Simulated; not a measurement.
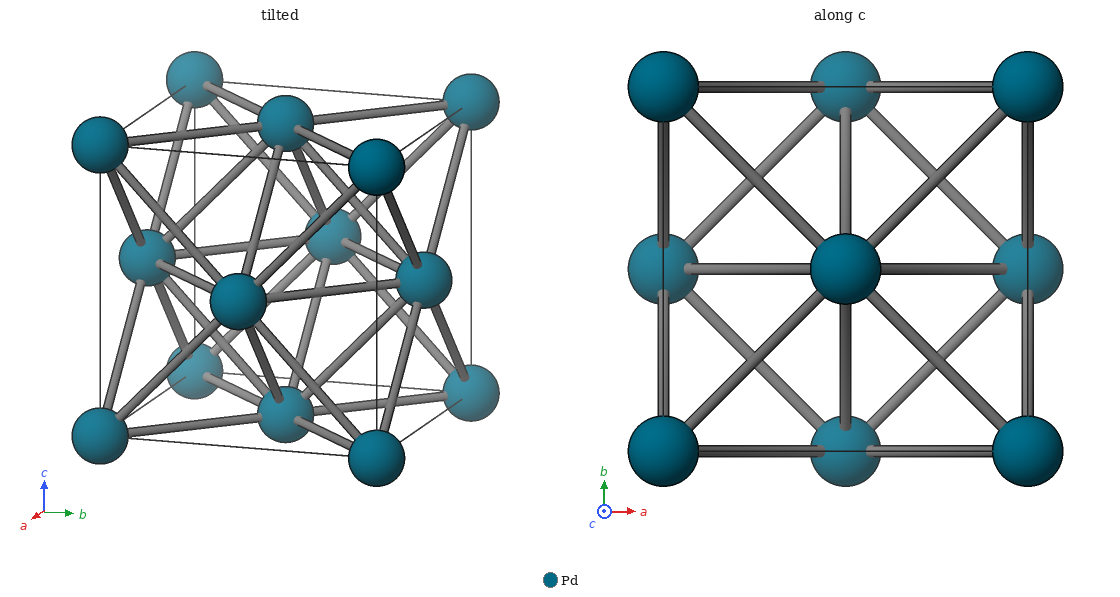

View slightly off an axis and along the c axis, drawn as a ball-and-stick model. One drawn cell (a repeat of the simulation cell) is framed, with atoms on its boundary repeated.

Pd, a = 3.89 Å, b = 3.89 Å, c = 3.99 Å, α = 90.00°, β = 90.00°, γ = 90.00°.

Setup: DFT PBEsol, scalar-relativistic, plane waves, PAW; a basis cut at 420 eV, k-points about 0.14 Å⁻¹ apart, Gaussian smearing of 0.15 eV, no spin polarisation.

Question: Does it come out as a metal, or with a gap?

Answer: A metal: bands cross the Fermi level.

Question: Which way would the volume go on relaxing?

Answer: The computed pressure is -6.5 GPa (stretched: it would shrink). The stress isn't hydrostatic: its largest component is 7.5 GPa in size.

The structure comes from a structure as deposited in the Crystallography Open Database. The cell was then strained or its atoms displaced on purpose. The program was used for an electronic-structure calculation on it.

At this level of theory the run's own cell isn't at rest (stretched, at -7 GPa), so its distances can differ from those at equilibrium, the more so the softer the solid.

The PBEsol single point behind this needed 9.8 s of wall time on one thread of Arm Neoverse V1, with a peak memory of 0.38 GiB. Command: `dft run input.yaml --threads 1 --pin off --max-ram 2560MiB --backend cpu --events-out ev --progress --plain --runs-dir out`. The host was shared with other jobs. The program was a development build.
